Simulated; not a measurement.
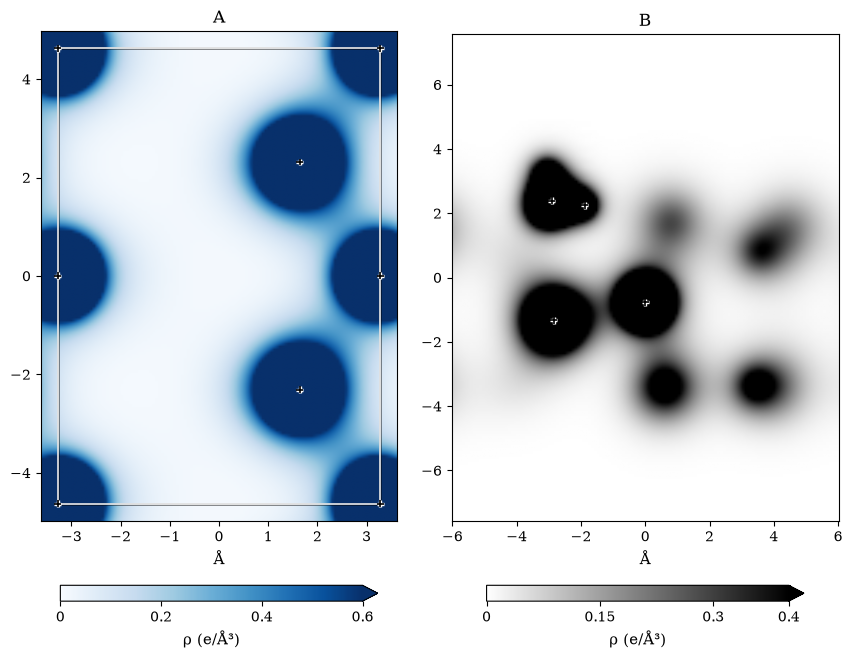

The valence pseudo-density of 2 systems, each on a plane through atoms (crosses mark nuclei in the plane).

These are results of DFT PBE+D3(BJ), scalar-relativistic, plane waves, PAW, not measurements.

System 1: In$_{3}$Sb$_{3}$H$_{3}$N (slab), the (11̄0) plane of the calculation cell, a cut from vacuum to vacuum. Relaxed with some atoms or directions held in place (force components of up to 0.8 eV/Å remain).

System 2: InSb, the (101) plane of the conventional cell. Space group F-43m.

```
In Sb
1.0
     6.54685    0.00000    0.00000
     0.00000    0.00000   -6.54685
     0.00000    6.54685    0.00000
In Sb
4 4
Direct
  0.50000 0.50000 0.00000
  0.00000 0.50000 0.50000
  0.00000 0.00000 0.00000
  0.50000 0.00000 0.50000
  0.75000 0.75000 0.25000
  0.25000 0.75000 0.75000
  0.25000 0.25000 0.25000
  0.75000 0.25000 0.75000
```

Match each panel to its system.

Answer. Panel A is system 2, InSb: the plane holds In and Sb. In–Sb (2.83 Å): the density is about 0.35 e/Å³ at the midpoint. Panel B is system 1, In$_{3}$Sb$_{3}$H$_{3}$N: the plane holds In, Sb, N and H. N–H (1.03 Å): the density is about 2.8 e/Å³ at the midpoint.

Wall times: PBE+D3(BJ) cell relaxation (2 atoms), 9.5 s on 4 threads of Arm Neoverse V2; PBE+D3(BJ) relaxation (20 atoms), 6.8 min on 4 threads of Intel Xeon Platinum 8375C (Ice Lake). This isn't a like-for-like benchmark. The hosts were shared with other jobs. The program was a development build.
